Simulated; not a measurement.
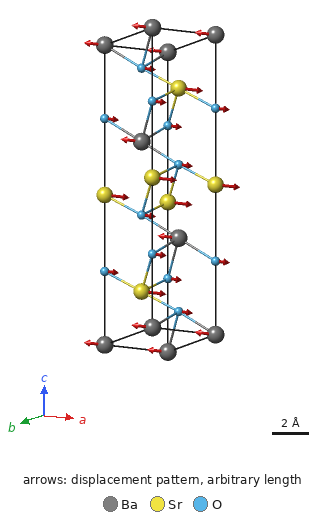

One vibrational mode of solid BaSrO2 at the zone centre. The red arrows are the displacements of the atoms (eigenvector over the root of the mass), of arbitrary overall length and sign. A ball-and-stick model of the conventional cell (3 times the calculation's cell), seen from a free direction. Lengths and directions refer to the drawn axes.

All numbers below come from DFT PBEsol, scalar-relativistic, plane waves, PAW.

Input file:
```yaml
crystal:
  lattice:
    - [1.8722364975, 1.0809362458, 6.1530107784]
    - [-1.8722364975, 1.0809362458, 6.1530107784]
    - [0.0, -2.1618724917, 6.1530107784]
  atoms:
    - { symbol: Ba, position: [0.0, 0.0, 0.0] }
    - { symbol: Sr, position: [0.5, 0.5, 0.5] }
    - { symbol: O, position: [0.7550015287, 0.7550015287, 0.7550015287] }
    - { symbol: O, position: [0.2449984713, 0.2449984713, 0.2449984713] }
basis:
  ecutwfc: 420
kpoints:
  mp_grid: { grid: [6, 6, 6] }
hamiltonian:
  xc: pbesol
scf:
  occupations: { method: gaussian, width: 0.05 }
output:
  eigenvalues: true
phonons:
  method: fd
  supercell: [1, 1, 1]
  amplitude: 0.02
  eigenvectors: true
  dielectric: false
```

Run as
```bash
dft run input.yaml --threads 2 --pin off --max-ram 5120MiB --backend cpu --events-out ev --progress --plain --runs-dir out
```

Frequencies are those without the non-analytic (LO–TO) term.

Q: What mode is this, and where does it lie in the spectrum?

A: This is the E_u mode (doubly degenerate; one member of the set is drawn) at 75 cm⁻¹, the lowest optical level, infrared-active by symmetry. The Sr and O sublattices move against the Ba sublattice, along a; the kinetic energy is shared as Sr 48 %, Ba 46 %, O 6 %.

Time and hardware: the PBEsol phonon run behind this took 18 s on 2 threads of Arm Neoverse V2, with a peak memory of 0.49 GiB. The host was shared, so the time is rough. The program was a development build.
